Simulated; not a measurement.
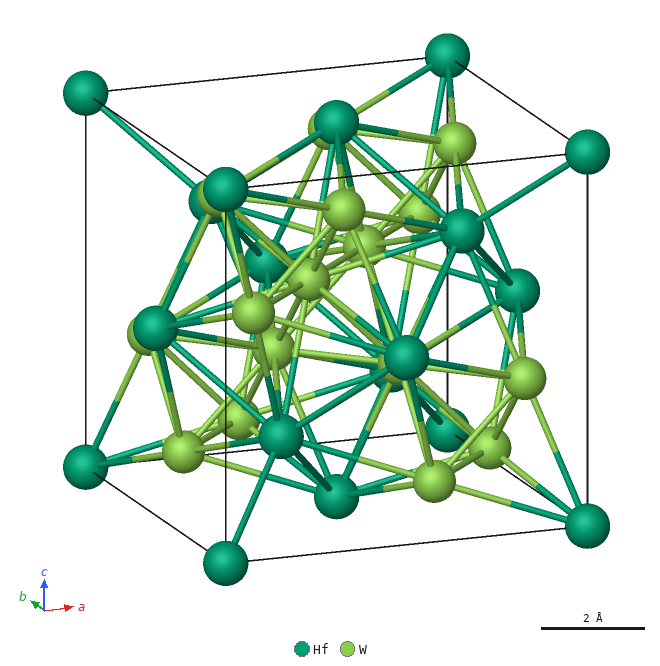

A ball-and-stick rendering, viewed slightly off an axis. One conventional unit cell is outlined, and atoms on its boundary appear in each equivalent place. Cell: a = 7.54 Å, b = 7.54 Å, c = 7.54 Å, α = 90.00°, β = 90.00°, γ = 90.00°.

Origin of the cell: a structure as deposited in the Crystallography Open Database. Earlier steps of the study, as a rule a relaxation of our own, may have changed the cell and positions, so they can lie some per cent off the listed ones. It was run through an electronic-structure code as a DFT input.

Q: What structure is drawn here?

A: Formula: HfW2. It takes space group Fd-3m (No. 227) on a face-centred cubic lattice. It adopts the structure known as cubic Laves phase (C15, MgCu₂ type). The cell has 24 atoms, namely 8 Hf, 16 W. Hf bonds to twelve W and four Hf (about 3.1 Å to W, 3.3 Å to Hf). Around each W lie six Hf and six W (about 3.1 Å to Hf, 2.7 Å to W). The bonds build a three-dimensional framework.

The calculation: DFT PBEsol, scalar-relativistic, plane waves, PAW, with wavefunction cutoff 420 eV, k-points about 0.18 Å⁻¹ apart, Gaussian smearing of 0.1 eV, no spin polarisation.

Q: Metal or not?

A: A metal: bands cross the Fermi level.

Q: What net charge does each kind of atom have (Bader)?

A: Hf +1.35 e; W -0.67 e.

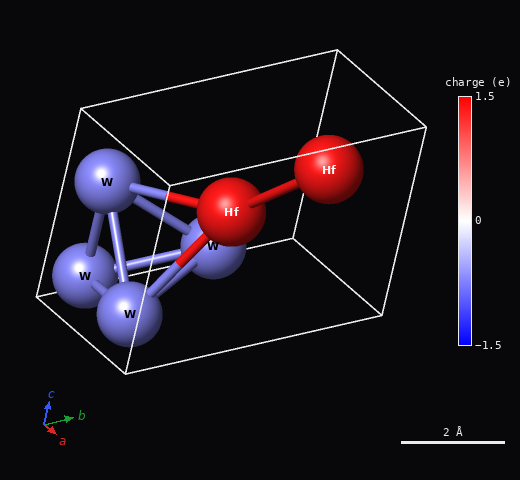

The atoms coloured by those charges. The run's cell of 6 atoms is drawn, so axes and origin can differ from the first picture.

Q: Does this geometry sit at a stationary point of the energy?

A: Yes. All forces vanish to within 0.01 eV/Å. The pressure is 0.0 GPa, close to zero.

Cost: a run of the PBEsol single point behind this (6 atoms in its input) took 54 s (wall time) on one thread of Intel Xeon 6975P-C (Granite Rapids), with a peak memory of 0.65 GiB. Command: `dft run input.yaml --threads 1 --pin off --max-ram 2560MiB --backend cpu --events-out ev --progress --plain --runs-dir out`. The host was shared with other jobs. The program was a development build.
